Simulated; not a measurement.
A series of calculations on Cu₃Pt

**1. Relaxation**

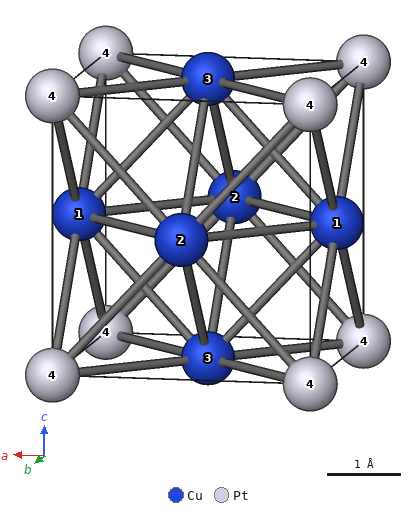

Solid Cu3Pt (set up in P4/mmm), before the relaxation. The picture is a ball-and-stick view of the cell of the calculation, seen from a free direction.

Case: uniaxial strain along c of +6.0 %; a, b and atoms relaxed.

These are results of an electronic-structure code, DFT PBEsol, scalar-relativistic, plane waves, PAW, not measurements.

Input file:
```yaml
crystal:
  lattice:
    - [3.6114995069, 0.0, 0.0]
    - [0.0, 3.6114995069, 0.0]
    - [0.0, 0.0, 3.886486779]
  atoms:
    - { symbol: Cu, position: [0.0, 0.5, 0.5] }
    - { symbol: Cu, position: [0.5, 0.0, 0.5] }
    - { symbol: Cu, position: [0.5, 0.5, 0.0] }
    - { symbol: Pt, position: [0.0, 0.0, 0.0] }
basis:
  ecutwfc: 420
kpoints:
  mp_grid: { grid: [14, 14, 14] }
hamiltonian:
  xc: pbesol
scf:
  occupations: { method: gaussian, width: 0.1 }
output:
  forces: true
  stress: true
  eigenvalues: true
  write_density: true
  write_potential: true
  elf: true
  volumetric_format: npy
relax:
  adjacent_minimum: "off"
  f_tol: 0.008
  max_steps: 40
  cell: { stress_tol: 0.015, fix: [c, angles] }
```

Launched with:
```bash
dft run input.yaml --threads 1 --pin off --max-ram 2560MiB --backend cpu --events-out ev --progress --plain --runs-dir out
```

### Where does the relaxation end?

The energy falls by 1.6 meV per atom in 3 accepted moves (4 points after the start). All forces vanish by symmetry, so only the cell relaxes. The pressure goes from −4.87 to −2.35 GPa. The SCF was repeated once at an unchanged geometry on a basis and grid sized afresh for the cell, which shifted the energy by 0.1 meV per atom at most. No atom moves by more than 0.005 Å relative to the cell. The drawn cell changes as follows: a = b 3.611 → 3.587 Å (−0.7 %), c unchanged at 3.886 Å; the volume changes by −1.4 %. Among the contacts that change: Cu3–Pt4 2.554 → 2.536 Å, Cu1–Cu2 2.554 → 2.536 Å, Cu1–Pt4 2.653 → 2.644 Å, Cu1–Cu3 2.653 → 2.644 Å. The space group stays P4/mmm (No. 123).

History of the run:

```csv
step,"E − E(0), meV/atom","pressure, GPa","volume, Å³/atom",note
0,0.00,-4.87,12.673,
1,-1.57,-2.95,12.539,
2,-1.68,-2.33,12.498,
3,-1.68,-2.36,12.500,
4,-1.56,-2.35,12.500,"same geometry, new basis"
```

**2. Relaxation**

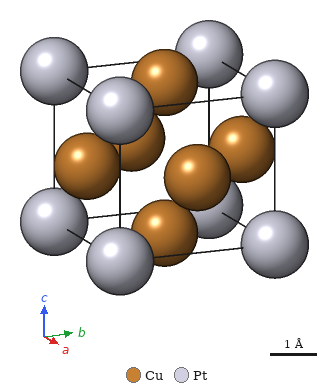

Starting structure of a crystal of Cu3Pt (set up in P4/mmm). The picture is a spheres-only view of the cell of the calculation, seen slightly off an axis.

Case: uniaxial strain along c of -6.0 %; a, b and atoms relaxed.

Theory: DFT PBEsol, scalar-relativistic, plane waves, PAW.

The input:
```yaml
crystal:
  lattice:
    - [3.7214944158, 0.0, 0.0]
    - [0.0, 3.7214944158, 0.0]
    - [0.0, 0.0, 3.4465071437]
  atoms:
    - { symbol: Cu, position: [0.0, 0.5, 0.5] }
    - { symbol: Cu, position: [0.5, 0.0, 0.5] }
    - { symbol: Cu, position: [0.5, 0.5, 0.0] }
    - { symbol: Pt, position: [0.0, 0.0, 0.0] }
basis:
  ecutwfc: 420
kpoints:
  mp_grid: { grid: [14, 14, 14] }
hamiltonian:
  xc: pbesol
scf:
  occupations: { method: gaussian, width: 0.1 }
output:
  forces: true
  stress: true
  eigenvalues: true
relax:
  adjacent_minimum: "off"
  f_tol: 0.008
  max_steps: 40
  cell: { stress_tol: 0.015, fix: [c, angles] }
```

Run as
```bash
dft run input.yaml --threads 1 --pin off --max-ram 2560MiB --backend cpu --events-out ev --progress --plain --runs-dir out
```

### Predict the outcome.

After 4 accepted moves (6 points after the start) the energy has fallen by 5.6 meV per atom. All forces vanish by symmetry, so only the cell relaxes. The pressure goes from 7.22 to 1.47 GPa. At 2 points the geometry stayed and the basis and grid were re-selected for the new cell (energy shift of 0.2 meV per atom at most each time). The atoms keep their places relative to the cell (all moves are under 0.005 Å). Cell: a = b 3.721 → 3.771 Å (+1.3 %), c unchanged at 3.447 Å. Volume +2.7 %. Among the contacts that change: Cu3–Pt4 2.631 → 2.667 Å, Cu1–Cu2 2.631 → 2.667 Å, Cu1–Pt4 2.536 → 2.554 Å, Cu1–Cu3 2.536 → 2.554 Å. The space group stays P4/mmm (No. 123).

Step by step:

| step | E − E(0), meV/atom | pressure, GPa | volume, Å³/atom | note |
| --- | --- | --- | --- | --- |
| 0 | 0.00 | 7.22 | 11.933 |  |
| 1 | -5.05 | 3.03 | 12.163 |  |
| 2 | -5.43 | 1.56 | 12.249 |  |
| 3 | -5.43 | 1.47 | 12.255 |  |
| 4 | -5.63 | 1.45 | 12.255 | same geometry, new basis |
| 5 | -5.63 | 1.47 | 12.254 |  |
| 6 | -5.63 | 1.47 | 12.254 | same geometry, new basis |

After the run, drawn alike:

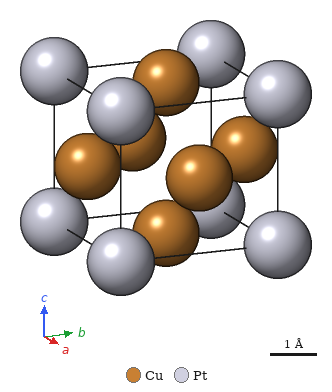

**3. Series**

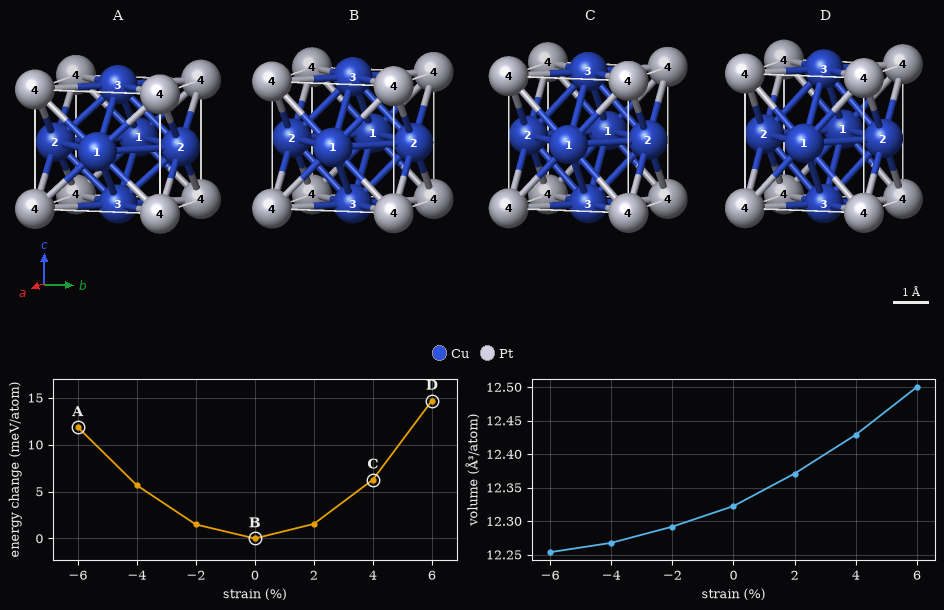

Members of a series of calculations on crystalline Cu$_{3}$Pt (set up in Pm-3m), marked on the first curve. Style: ball-and-stick. Shown: the cell of the calculation, slightly off an axis.

These are results of an electronic-structure code, DFT PBEsol, scalar-relativistic, plane waves, PAW, not measurements. (plane-wave cutoff 420 eV; k-point mesh 14 × 14 × 14; occupations gaussian; smearing width 0.1 eV; no spin polarisation)

Q: Describe the series.

A: Uniaxial strain along c; a, b and atoms relaxed. A (strain −6.0 %): energy change 11.9 meV/atom, volume 12.25 Å³ per atom. B (strain 0.0 %): energy change 0.0 meV/atom, volume 12.32 Å³ per atom. C (strain 4.0 %): energy change 6.3 meV/atom, volume 12.43 Å³ per atom. D (strain 6.0 %): energy change 14.7 meV/atom, volume 12.50 Å³ per atom. The rest compares A with D. The volume changes by +2.0 %, with a = b 3.771 → 3.587 Å (−4.9 %), c 3.447 → 3.886 Å (+12.8 %). Among the bonded contacts that change: Cu–Pt 2.667 → 2.536 Å, Cu–Cu 2.667 → 2.536 Å, Cu–Pt 2.554 → 2.644 Å.

Wall-clock times with 4 atoms in the input, where recorded: PBEsol single point, 16 s on one thread of Arm Neoverse V1; PBEsol cell relaxation (6 runs), 2.1 to 3.5 min each on one thread of Arm Neoverse V2. Each time covers all that its run computed. The hosts were shared, and the program was a development build.
